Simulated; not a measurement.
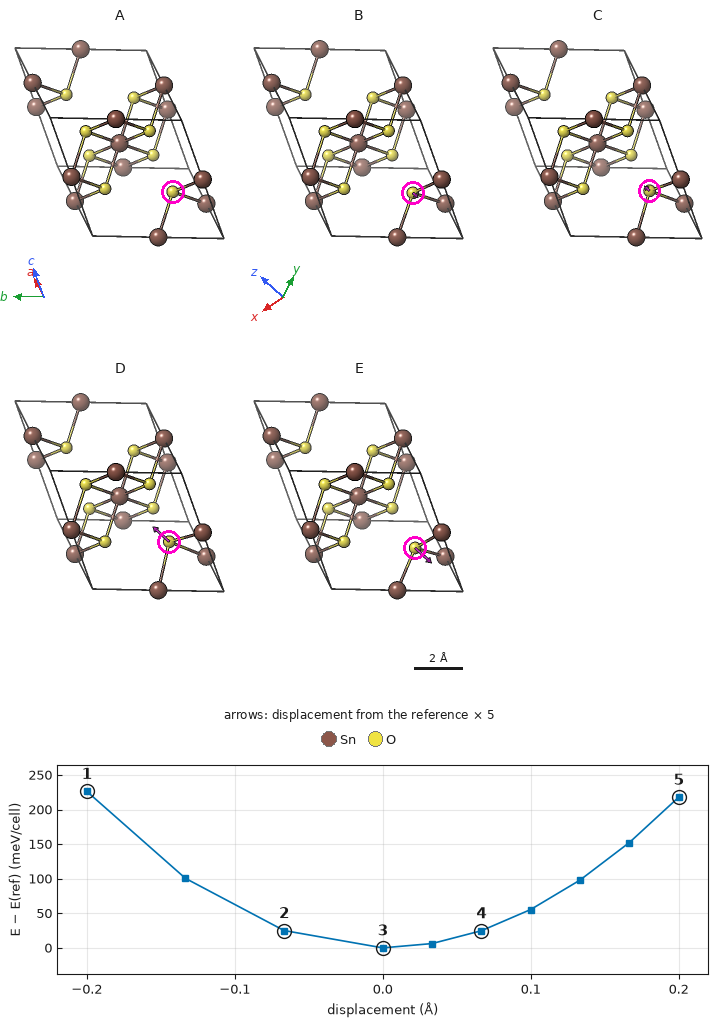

A scan of crystalline SnO2 (R-3m): an O atom (one in each cell of 12 atoms) is moved along Cartesian [0 0 1], all else fixed. The frames are shuffled; the numbered points of the plot belong to them. A ball-and-stick model of the cell of the calculation, seen from a free direction. The ringed atoms are those of the scanned coordinate. Purple arrows: displacements from the reference.

The calculation used DFT LDA, scalar-relativistic, plane waves, PAW. Set-up: plane-wave cutoff 420 eV; k-point mesh 6 × 6 × 6; occupations gaussian; smearing width 0.05 eV; no spin polarisation. Energies (free energies at the smearing named) are counted from the relaxed crystal.

Match the frames to the points.

Point 1 is frame E (the displacement −0.20 Å, 226.2 meV/cell); 2 is frame B (the displacement −0.0667 Å, 25.1 meV/cell); 3 is frame A (the displacement 0.00 Å, 0.0 meV/cell); 4 is frame C (the displacement 0.0667 Å, 24.8 meV/cell); 5 is frame D (the displacement 0.20 Å, 217.8 meV/cell). The lowest computed point lies at the displacement 0.00 Å (0.0 meV/cell). A fit over the points gives a curvature at zero of about 11 eV/Å². The well is nearly symmetric. At the highest point the shortest interatomic distance is 2.00 Å, against 2.09 Å in the reference. The distortion takes the space group from R-3m to R3m.

Limits of the set-up: without a dispersion correction the spacing of layers or molecules that only dispersion holds together is unreliable.

Run times: 10 of the runs behind this (LDA single point; inputs of 12 atoms) took 24 to 34 s of wall time each (median 30 s), on one thread of Arm Neoverse V2. Launch command: `dft run input.yaml --threads 1 --pin off --max-ram 2560MiB --backend cpu --events-out ev --progress --plain --runs-dir out`. The hosts were shared, and the program was a development build.
